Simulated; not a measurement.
Input

```
crystal:
  lattice:
    - [7.2700393847, 0.0, 0.0]
    - [0.0, 5.7227454464, 0.0]
    - [0.0, 0.0, 25.3947183916]
  atoms:
    - { symbol: S, position: [0.5, 0.2552453887, 0.3347152691] }
    - { symbol: S, position: [0.0, 0.2552453887, 0.3347152691] }
    - { symbol: Zr, position: [0.25, 0.0, 0.3760364518] }
    - { symbol: Zr, position: [0.75, 0.0, 0.3760364518] }
    - { symbol: S, position: [0.5, 0.7447546113, 0.4173576345] }
    - { symbol: S, position: [0.0, 0.7447546113, 0.4173576345] }
    - { symbol: S, position: [0.75, 0.2552453887, 0.4586788173] }
    - { symbol: S, position: [0.25, 0.2552453887, 0.4586788173] }
    - { symbol: Zr, position: [0.5, 0.0, 0.5] }
    - { symbol: Zr, position: [0.0, 0.0, 0.5] }
    - { symbol: S, position: [0.75, 0.7447546113, 0.5413211827] }
    - { symbol: S, position: [0.25, 0.7447546113, 0.5413211827] }
    - { symbol: S, position: [0.0, 0.2552453887, 0.5826423655] }
    - { symbol: S, position: [0.5, 0.2552453887, 0.5826423655] }
    - { symbol: Zr, position: [0.75, 0.0, 0.6239635482] }
    - { symbol: Zr, position: [0.25, 0.0, 0.6239635482] }
    - { symbol: S, position: [0.0, 0.7447546113, 0.6652847309] }
    - { symbol: S, position: [0.5, 0.7447546113, 0.6652847309] }
basis:
  ecutwfc: 420
kpoints:
  mp_grid: { grid: [4, 5, 1] }
hamiltonian:
  xc: pbe
  dispersion: d3bj
scf:
  occupations: { method: gaussian, width: 0.05 }
output:
  forces: true
  eigenvalues: true
  write_density: true
  write_potential: true
  elf: true
  volumetric_format: npy
relax:
  adjacent_minimum: "off"
  f_tol: 0.03
  max_steps: 70
  constraints: [{ sites: [0, 1, 2, 3, 4, 5, 6, 7] }]
efield:
  axis: 3
  dipole_correction: true
  ramp_width: 0.04
```

Launched as:

```sh
dft run input.yaml --threads 4 --pin off --max-ram 10240MiB --backend cpu --events-out ev --progress --plain --runs-dir out
```

The fields are those of the run's last geometry, not of the input's.

Relaxed with some atoms or directions held in place (force components of up to 1.9 eV/Å remain).

Theory: DFT PBE+D3(BJ), scalar-relativistic, plane waves, PAW.

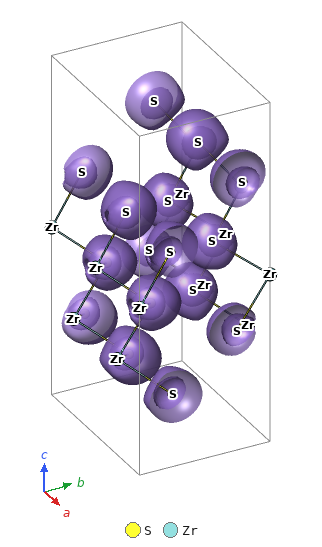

ZrS2 (slab). Isosurface of the electron localisation function at 0.8 (purple), seen at an oblique angle. Core shells and regions of very low density are left out. Sticks mark near contacts.

Identify the bonds, lone pairs and shells in this picture.

Answer. At this value the surface marks out twelve regions wrapped around S (the valence shell of each), counted in one cell of 18 atoms. Counts are for one cell; the picture repeats the cell along the surface. Along the contacts the grid gives the following. Zr–S (2.44 Å): the ELF peaks at about 0.85 in the valence shell of S, 0.8 Å from its nucleus, and is about 0.40 at the midpoint. Zr–S (2.51 Å): the ELF peaks at about 0.85 in the valence shell of S, 0.8 Å from its nucleus, and is about 0.40 at the midpoint.

Does the calculation make it a metal, or give it a gap?

Answer. It is gapped, with a Kohn–Sham gap of 1.0 eV at the computed k-points, an upper bound to the gap of this method.

A run of the PBE+D3(BJ) relaxation behind this (18 atoms in its input) needed 2.9 min (wall time) on 4 threads of Arm Neoverse V2, with a peak memory of 2.3 GiB. The host was shared with other jobs. The program was a development build.
